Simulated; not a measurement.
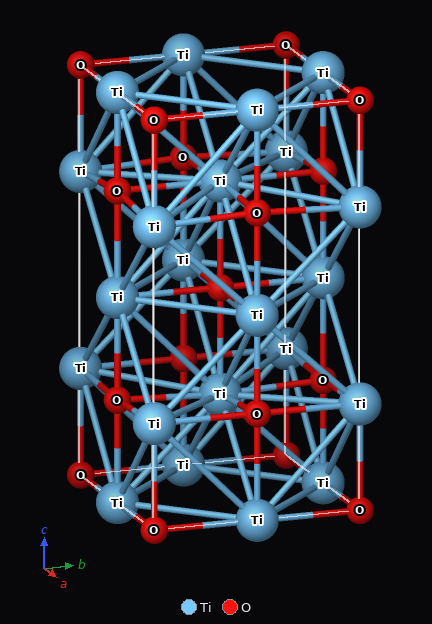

Crystal structure, ball-and-stick style, seen slightly off an axis. The lines enclose the drawn cell (a repeat of the simulation cell); boundary atoms appear with their images.

Ti$_{4}$O$_{3}$, a = 4.21 Å, b = 4.21 Å, c = 8.21 Å, α = 90.00°, β = 90.00°, γ = 90.00°.

Computational set-up: DFT PBEsol, scalar-relativistic, plane waves, PAW, a cutoff energy of 420 eV, k-points about 0.15 Å⁻¹ apart, Gaussian smearing of 0.15 eV, no spin polarisation.

What does the calculation say: metal or gapped?

Answer. No gap: in this calculation bands cross the Fermi level.

Give the pressure and its sign.

Answer. The computed pressure is 0.4 GPa (compressed: it would expand). The stress isn't hydrostatic: its largest component is 1.2 GPa in size.

Provenance: a structure listed in the Materials Project. The cell was then strained or its atoms displaced on purpose. It was run through an electronic-structure code as a DFT input.

At this level of theory the cell isn't at rest (forces up to 1.2 eV/Å), so its distances can differ from those at equilibrium, the more so the softer the solid.

Run time: the PBEsol single point behind this (7 atoms in its input) needed 29 s of wall time on 2 threads of Intel Xeon 6975P-C (Granite Rapids), with a peak memory of 1.1 GiB. Command: `dft run input.yaml --threads 2 --pin off --max-ram 5120MiB --backend cpu --events-out ev --progress --plain --runs-dir out`. The host was shared with other jobs. The program was a development build.
